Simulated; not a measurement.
System: Ga₃Sb.

Input

```
crystal:
  lattice:
    - [-2.158799, 2.158799, 4.760484]
    - [2.158799, -2.158799, 4.760484]
    - [2.158799, 2.158799, -4.760484]
  atoms:
    - { symbol: Ga, position: [0.75, 0.25, 0.5] }
    - { symbol: Ga, position: [0.25, 0.75, 0.5] }
    - { symbol: Ga, position: [0.5, 0.5, 0.0] }
    - { symbol: Sb, position: [0.0, 0.0, 0.0] }
basis:
  ecutwfc: 420
kpoints:
  mp_grid: { grid: [14, 14, 14] }
hamiltonian:
  xc: pbe
scf:
  occupations: { method: gaussian, width: 0.1 }
output:
  forces: true
  stress: true
  eigenvalues: true
  populations: true
  write_density: true
  write_potential: true
  elf: true
  volumetric_format: npy
```

Launched as:

```sh
dft run input.yaml --threads 1 --pin off --max-ram 2560MiB --backend cpu --events-out ev --progress --plain --runs-dir out
```

Below, planes, directions and counts refer to the conventional cell (a = 4.32 Å, b = 4.32 Å, c = 9.52 Å, α = 90.00°, β = 90.00°, γ = 90.00°).

Space group I4/mmm; a cell that goes back to a database of computed crystals (as listed there, or changed since), not necessarily the ambient phase.

The calculation used an electronic-structure code, DFT PBE, scalar-relativistic, plane waves, PAW.

Q: What will maps of the valence pseudo-density and electron localisation function show?

A: Ga–Sb (3.21 Å): ρ is about 0.16 e/Å³ halfway; the ELF is about 0.35 at the midpoint.

Q: Does the calculation make it a metal, or give it a gap?

A: It is gapless in this calculation (a metal or semimetal).

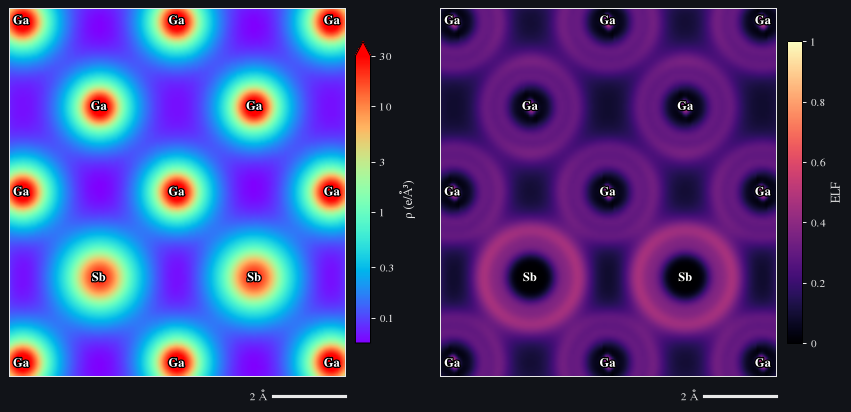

Computed valence pseudo-density and electron localisation function on the (010) plane of the conventional cell, in this order. 

Core electrons are frozen (PAW), and the valence fields are smoothed inside the atomic spheres.

A run of the PBE single point behind this (4 atoms in its input) took 45 s on one thread of Arm Neoverse V2, with a peak memory of 0.72 GiB. The host was shared, so the time is rough. The program was a development build.
